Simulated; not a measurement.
# YbAs (Fm-3m): magnetic orders compared

Aim: at the geometry relaxed with parallel moments, start YbAs (Fm-3m) in several magnetic orders and compare their energies.

Program: an electronic-structure code. Level of theory: DFT PBE, scalar-relativistic, plane waves, PAW. These are calculated values, not measurements.

## (1) The system as given

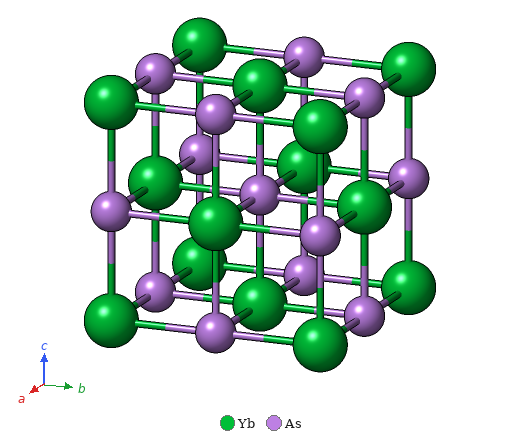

The starting structure, seen slightly off an axis (ytterbium green, arsenic purple). Atoms on the faces are drawn again on the opposite ones. The cell drawn here is the conventional one.

Coordinates:

```cif
data_structure
_symmetry_space_group_name_H-M 'Fm-3m'
_symmetry_Int_Tables_number 225
_cell_length_a 5.8060
_cell_length_b 5.8060
_cell_length_c 5.8060
_cell_angle_alpha 90.000
_cell_angle_beta 90.000
_cell_angle_gamma 90.000
_cell_volume 195.72
loop_
_atom_site_label
_atom_site_type_symbol
_atom_site_symmetry_multiplicity
_atom_site_Wyckoff_symbol
_atom_site_fract_x
_atom_site_fract_y
_atom_site_fract_z
_atom_site_occupancy
Yb1 Yb 4 a 0.00000 0.00000 0.00000 1
As1 As 4 b 0.50000 0.00000 0.00000 1
```

This cell comes from an earlier session at PBE: 24.465 Å³/atom at -0.03 GPa, on a 10×10×10 mesh.

## (2) Ferromagnetic, larger cell

Contents of input.yaml:

```yaml
crystal:
  lattice:
    - [0.0, 2.9030085151, -2.9030085151]
    - [0.0, 2.9030085151, 2.9030085151]
    - [5.8060170302, 0.0, 0.0]
  atoms:
    - { symbol: Yb, position: [0.0, 0.0, 0.0], spin: 1.0 }
    - { symbol: As, position: [0.0, 1.0, 0.5] }
    - { symbol: Yb, position: [0.5, 0.5, 0.5], spin: 1.0 }
    - { symbol: As, position: [0.5, 1.5, 1.0] }
basis:
  ecutwfc: 420
  ecutrho_ratio: 4
kpoints:
  mp_grid: { grid: [8, 8, 6] }
hamiltonian:
  xc: pbe
scf:
  occupations: { method: gaussian, width: 0.05 }
  lower_state_search: "off"
output:
  forces: true
  stress: true
  eigenvalues: true
  populations: true
magnetization:
  spin_polarized: true
```

Run with:

```bash
$ dft run input.yaml --threads 4 --pin off --max-ram 10240MiB --backend cpu --events-out ev --progress --plain --runs-dir out
```

The program printed (excerpt; [...] marks lines left out):

```text
Warning: RAYON_NUM_THREADS=4 ignored (pool sized by the plan → 4); use --threads N
Yb: projections on atomic orbitals take those of the free atom [Kr 4d10] 4f14 5s2 5p6 5d0 6s2, of charge +0.00 (hamiltonian.pseudopotentials.projection_atoms); the dataset's partial waves leave at most 1.5e-4 of an orbital's norm unspanned inside its sphere
[...]
Pseudopotentials: kind: paw
Pseudopotential: Yb, paw, valence charge 24, recommended cutoff 420 eV (normal), Yb.paw
Pseudopotential: As, paw, valence charge 15, recommended cutoff 420 eV (normal), As.paw
Functional definition: PBE
[...]
Crystal: 4 atoms, lattice volume = 97.860 Å³
Basis set: ecut = 420 eV, 1923 PW (Γ), exchange–correlation on 60×60×80 points (8 copies of the dense FFT grid, shifted against one another)
Bands: 48, of which v1, the nominal top of the filled ones, is band 39 counted from 1 (38 counted from 0)
Symmetry: 32 space group operations
Space group: Fm-3m (ITA 225), of the structure as read, at distance tolerance 4.6e-5 Å
Magnetic group: BNS 225.116 (UNI 1618), of the structure as read, at distance tolerance 4.6e-5 Å
k-points: 60 of 384
[...]
Starting moments: Σ|m| = 2 μB on 2 of 4 sites
[...]
SCF iter   1: F=—  HF=-37308.607160 eV  |F-HF|=—  |Δ(HF+E_count)|=         —  Δρ=8.18e-2 (↑3.98e-2 ↓8.18e-2)  dr2=1.51e1  dr2_m=4.82e-1  M=2.038 μB ∫|m|=2.047 μB  β_m=1.00  ethr=3.10e-3  ⟨swp⟩=5.8  Hψ=20129  notcnv=0  defer=2
[...]
spin=Collinear: Kerker preconditioning applied to the charge; magnetization (m = ρ↑ − ρ↓) channel mixes plain (no charge-response kernel on spin).
[...]
WARN: the starting moments were not kept: the SCF closed with an absolute magnetisation of 2.8e-5 μB, where they sum to 2 μB in size (2 sites). That is at most 0.1 of that sum. Measured as dr2_m measures the in/out step, that magnetisation stands 5.8e-10 eV from none, at or under the [...]
SCF converged after 25 iterations
Magnetization: -0.0000 μB (39.0000 up, 39.0000 down)
Absolute magnetization: 0.0000 μB (∫|ρ↑−ρ↓|, with the PAW one-centre terms)
Spin contamination: 0.0000 ħ² per cell (⟨S²⟩ above its minimum at these occupations)
Per-site moments (μB) at R_I (Å): [(-1.1469895183684817e-5, 1.19749101247875), (-1.2166500948686966e-6, 1.19749101247875), (-1.1469895183690856e-5, 1.19749101247875), (-1.2166500949137107e-6, 1.19749101247875)]
Free energy (F): -37306.847397 eV
[...]
E sigma→0 (E₀):  -37306.843184 eV
Entropy (-TS):   -0.008427 eV (-2.107 meV/atom)
Fermi energy:    11.473508 eV
[...]
--- Forces (eV/Å), atoms counted from 1 ---
  atom   1  Yb     0.00000000    -0.00000000    -0.00000000
  atom   2  As     0.00000000     0.00000000    -0.00000000
  atom   3  Yb    -0.00000000    -0.00000000     0.00000000
  atom   4  As     0.00000000    -0.00000000    -0.00000000
[...]
--- Stress (GPa, compression-positive) ---
       -0.104205      -0.000000       0.000000
       -0.000000      -0.020412      -0.000000
        0.000000       0.000000      -0.020412
  P = ⅓ Tr σ = -0.0483 GPa (-0.483 kbar)
--- Band table (eV; the first three rows and the last of 120) ---
[...]
--- Löwdin populations: 4 sites ---
  site symbol       q [e]    m [muB]
     0     Yb     23.9046    -0.0000
     1     As     15.0589    -0.0000
     2     Yb     23.9046    -0.0000
     3     As     15.0589    -0.0000
  spilling = 0.000936 (of n_electrons = 78.000000)
```

Run time: 10 s. Hardware: 4 threads of Intel Xeon 6975P-C (Granite Rapids), shared host; peak memory 0.77 GiB.

Result: volume 24.465 Å³/atom, pressure -0.05 GPa, metallic, no moment left.

## (3) Antiferromagnetic, propagation vector (1, 0, 0)

Edit input.yaml of step 2 so:

```diff
@@ -8,3 +8,3 @@
     - { symbol: As, position: [0.0, 1.0, 0.5] }
-    - { symbol: Yb, position: [0.5, 0.5, 0.5], spin: 1.0 }
+    - { symbol: Yb, position: [0.5, 0.5, 0.5], spin: -1.0 }
     - { symbol: As, position: [0.5, 1.5, 1.0] }
```

Run with:

```bash
$ dft run input.yaml --threads 4 --pin off --max-ram 10240MiB --backend cpu --events-out ev --progress --plain --runs-dir out
```

The program printed (excerpt; [...] marks lines left out):

```text
Warning: RAYON_NUM_THREADS=4 ignored (pool sized by the plan → 4); use --threads N
Yb: projections on atomic orbitals take those of the free atom [Kr 4d10] 4f14 5s2 5p6 5d0 6s2, of charge +0.00 (hamiltonian.pseudopotentials.projection_atoms); the dataset's partial waves leave at most 1.5e-4 of an orbital's norm unspanned inside its sphere
[...]
[... 4 set-up lines as earlier in the session ...]
[...]
Crystal: 4 atoms, lattice volume = 97.860 Å³
Basis set: ecut = 420 eV, 1923 PW (Γ), exchange–correlation on 60×60×80 points (8 copies of the dense FFT grid, shifted against one another)
Bands: 48, of which v1, the nominal top of the filled ones, is band 39 counted from 1 (38 counted from 0)
Symmetry: 16 space group operations
Space group: P4/mmm (ITA 123), of the structure as read, at distance tolerance 4.6e-5 Å
[...]
WARN: the starting moments were not kept: the SCF closed with an absolute magnetisation of 4.0e-5 μB, where they sum to 2 μB in size (2 sites). That is at most 0.1 of that sum. Measured as dr2_m measures the in/out step, that magnetisation stands 1.3e-9 eV from none, at or under the [...]
Per-site moments (μB) at R_I (Å): [(-1.7332044495423343e-5, 1.19749101247875), (1.4956697538205261e-6, 1.19749101247875), (1.7332044495423333e-5, 1.19749101247875), (-1.4956697538205274e-6, 1.19749101247875)]
Free energy (F): -37306.847397 eV
[...]
E sigma→0 (E₀):  -37306.843184 eV
Entropy (-TS):   -0.008427 eV (-2.107 meV/atom)
Fermi energy:    11.473496 eV
[...]
--- Forces (eV/Å), atoms counted from 1 ---
  atom   1  Yb     0.00000000     0.00000000     0.00000000
  atom   2  As     0.00000000    -0.00000000     0.00000000
  atom   3  Yb     0.00000000    -0.00000000    -0.00000000
  atom   4  As     0.00000000    -0.00000000    -0.00000000
[...]
--- Stress (GPa, compression-positive) ---
       -0.104082      -0.000000       0.000000
       -0.000000      -0.020310       0.000000
        0.000000       0.000000      -0.020310
  P = ⅓ Tr σ = -0.0482 GPa (-0.482 kbar)
--- Band table (eV; the first three rows and the last of 120) ---
[...]
--- Löwdin populations: 4 sites ---
  site symbol       q [e]    m [muB]
     0     Yb     23.9046    -0.0000
     1     As     15.0589     0.0000
     2     Yb     23.9046     0.0000
     3     As     15.0589    -0.0000
  spilling = 0.000936 (of n_electrons = 78.000000)
```

It took 5.7 s on 4 threads of Intel Xeon 6975P-C (Granite Rapids), shared host; peak memory 0.76 GiB.

In short: volume 24.465 Å³/atom, pressure -0.05 GPa, a metal on this mesh, no moment left.

In this order, neighbours among magnetic atoms: 4 of 12 parallel, 6 of 6 parallel (shell by shell, nearest first).

## (4) Ferromagnetic, larger cell

Contents of input.yaml:

```yaml
crystal:
  lattice:
    - [-2.9030085151, -2.9030085151, 5.8060170302]
    - [-5.8060170302, -2.9030085151, 2.9030085151]
    - [-2.9030085151, -5.8060170302, 2.9030085151]
  atoms:
    - { symbol: Yb, position: [0.0, 0.0, 0.0], spin: 1.0 }
    - { symbol: As, position: [1.25, -0.75, -0.75] }
    - { symbol: Yb, position: [0.5, 0.5, 0.5], spin: 1.0 }
    - { symbol: As, position: [1.75, -0.25, -0.25] }
basis:
  ecutwfc: 420
  ecutrho_ratio: 4
kpoints:
  mp_grid: { grid: [10, 10, 10] }
hamiltonian:
  xc: pbe
scf:
  occupations: { method: gaussian, width: 0.05 }
  lower_state_search: "off"
output:
  forces: true
  stress: true
  eigenvalues: true
  populations: true
magnetization:
  spin_polarized: true
```

Run with:

```bash
$ dft run input.yaml --threads 4 --pin off --max-ram 10240MiB --backend cpu --events-out ev --progress --plain --runs-dir out
```

The program printed (excerpt; [...] marks lines left out):

```text
Warning: RAYON_NUM_THREADS=4 ignored (pool sized by the plan → 4); use --threads N
[...]
Yb: projections on atomic orbitals take those of the free atom [Kr 4d10] 4f14 5s2 5p6 5d0 6s2, of charge +0.00 (hamiltonian.pseudopotentials.projection_atoms); the dataset's partial waves leave at most 1.5e-4 of an orbital's norm unspanned inside its sphere
[...]
[... 4 set-up lines as earlier in the session ...]
[...]
Crystal: 4 atoms, lattice volume = 97.860 Å³
Basis set: ecut = 420 eV, 1901 PW (Γ), FFT grids on a1−a3, a2−a3, a3, exchange–correlation on 60×60×96 points (8 copies of the dense FFT grid, shifted against one another)
Bands: 48, of which v1, the nominal top of the filled ones, is band 39 counted from 1 (38 counted from 0)
Symmetry: 24 space group operations
[... 1 set-up line as earlier in the session ...]
[...]
WARN: the starting moments were not kept: the SCF closed with an absolute magnetisation of 5.8e-5 μB, where they sum to 2 μB in size (2 sites). That is at most 0.1 of that sum. Measured as dr2_m measures the in/out step, that magnetisation stands 2.1e-9 eV from none, at or under the [...]
Per-site moments (μB) at R_I (Å): [(-2.1757008050477292e-5, 1.19749101247875), (-4.714850075058022e-6, 1.19749101247875), (-2.1757008050477292e-5, 1.19749101247875), (-4.714850075058021e-6, 1.19749101247875)]
Free energy (F): -37306.841045 eV
[...]
E sigma→0 (E₀):  -37306.836531 eV
Entropy (-TS):   -0.009029 eV (-2.257 meV/atom)
Fermi energy:    11.479345 eV
[...]
--- Forces (eV/Å), atoms counted from 1 ---
  atom   1  Yb    -0.00000000     0.00000000     0.00000000
  atom   2  As    -0.00000000     0.00000000     0.00000000
  atom   3  Yb    -0.00000000    -0.00000000     0.00000000
  atom   4  As    -0.00000000     0.00000000    -0.00000000
[...]
--- Stress (GPa, compression-positive) ---
       -0.022090      -0.032071       0.032071
       -0.032071      -0.022090       0.032071
        0.032071       0.032071      -0.022090
  P = ⅓ Tr σ = -0.0221 GPa (-0.221 kbar)
--- Band table (eV; the first three rows and the last of 232) ---
[...]
--- Löwdin populations: 4 sites ---
  site symbol       q [e]    m [muB]
     0     Yb     23.9034    -0.0000
     1     As     15.0601    -0.0000
     2     Yb     23.9034    -0.0000
     3     As     15.0601    -0.0000
  spilling = 0.000937 (of n_electrons = 78.000000)
```

Wall time 18 s (4 threads of Intel Xeon 6975P-C (Granite Rapids), shared host); peak memory 1 GiB.

Result: volume 24.465 Å³/atom, pressure -0.02 GPa, no gap, no moment left.

(Part 1 of 2 ends here.)
